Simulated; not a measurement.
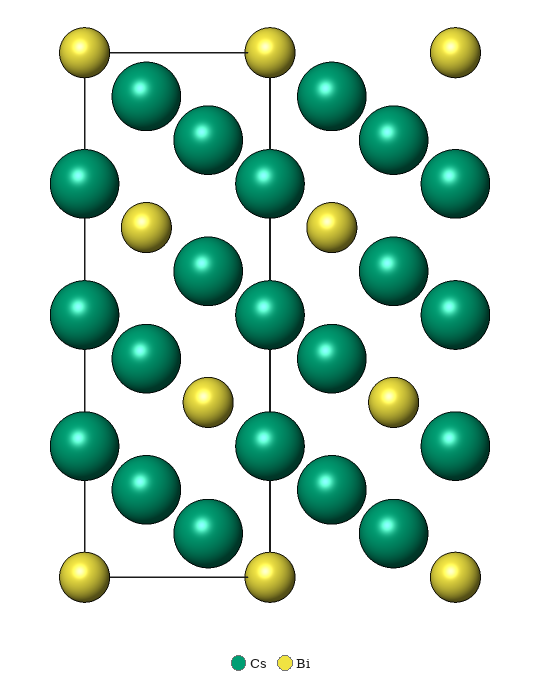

The picture looks along a close-packed row of the hexagonal mesh; [111] points upwards. Every atom sits on one of the three columns of the mesh; call them A, B, C in the order in which they first turn up. The box is the hexagonal cell of the face-centred cubic lattice. The sequence starts with the first layer at or above the cell's origin.

Cs₃Bi: the end point of a relaxation with DFT, HSE06, plane waves, PAW.

Read off the stacking sequence over one period.

Answer. Bi(A) – Cs(B) – Cs(C) – Cs(A) – Bi(B) – Cs(C) – Cs(A) – Cs(B) – Bi(C) – Cs(A) – Cs(B) – Cs(C) (twelve layers in 16.31 Å).

Cost: the HSE06 relaxation behind this (4 atoms in its input) took 2.7 min of wall time on 2 threads of Intel Xeon 6975P-C (Granite Rapids), with a peak memory of 1.8 GiB. The host was shared with other jobs. The program was a development build.
